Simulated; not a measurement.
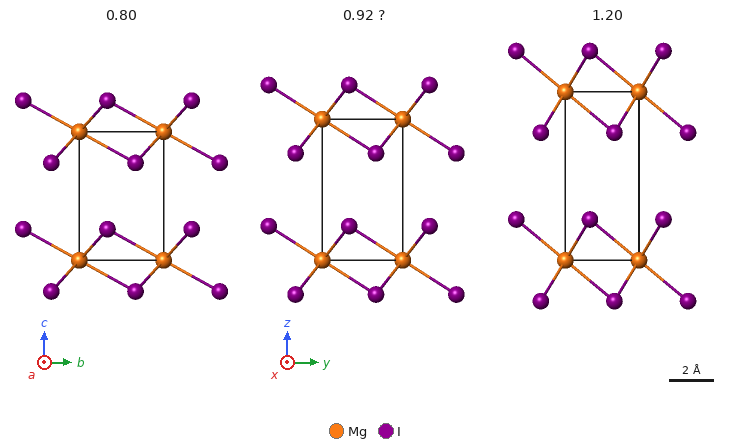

Crystalline MgI$_{2}$ (P-3m1): the ratio of the cell's length along z to its lengths across, counted as 1 for the reference, is changed at fixed volume (a c/a path), with the atoms kept at their fractional coordinates. x, y and z are the Cartesian axes of the input. Style: ball-and-stick. Shown: the cell of the calculation, along the a axis.

These are results of DFT LDA, scalar-relativistic, plane waves, PAW, not measurements. Set-up: plane-wave cutoff 420 eV; k-point mesh 9 × 9 × 4; occupations gaussian; smearing width 0.05 eV; no spin polarisation. Energies (free energies at the smearing named) are counted from the cell as listed in its source, which wasn't relaxed.

```
axial ratio over its reference value  energy change (meV/atom)
                                0.80                      90.4
                                0.85                      52.8
                                0.92                         ?
                                0.96                       5.1
                                1.00                       0.0
                                1.05                       2.9
                                1.10                      15.9
                                1.20                      71.5
```

Question: Fill in the missing row.

Answer: A straight line between the two neighbours gives 22.4 meV/atom. A cubic through the four nearest rows (0.80, 0.85, 0.96, 1.00) gives, with Lagrange weights, (−0.1400)(90.4) + (0.4655)(52.8) + (0.9545)(5.1) + (−0.2800)(0.0) = 16.8 meV/atom. The calculation gives 16.7 meV/atom, so the cubic is 0.1 meV/atom too high and the straight line 5.7 meV/atom too high, as the curve bends upwards here.

The whole profile:

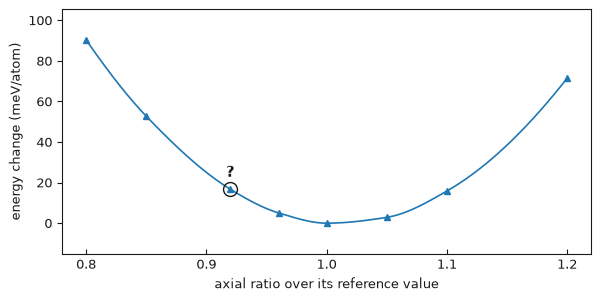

Timing: 8 of the runs behind this (LDA single point; inputs of 3 atoms) took 11 to 12 s of wall time each (median 11 s), on one thread (processor not recorded). The program was a development build.
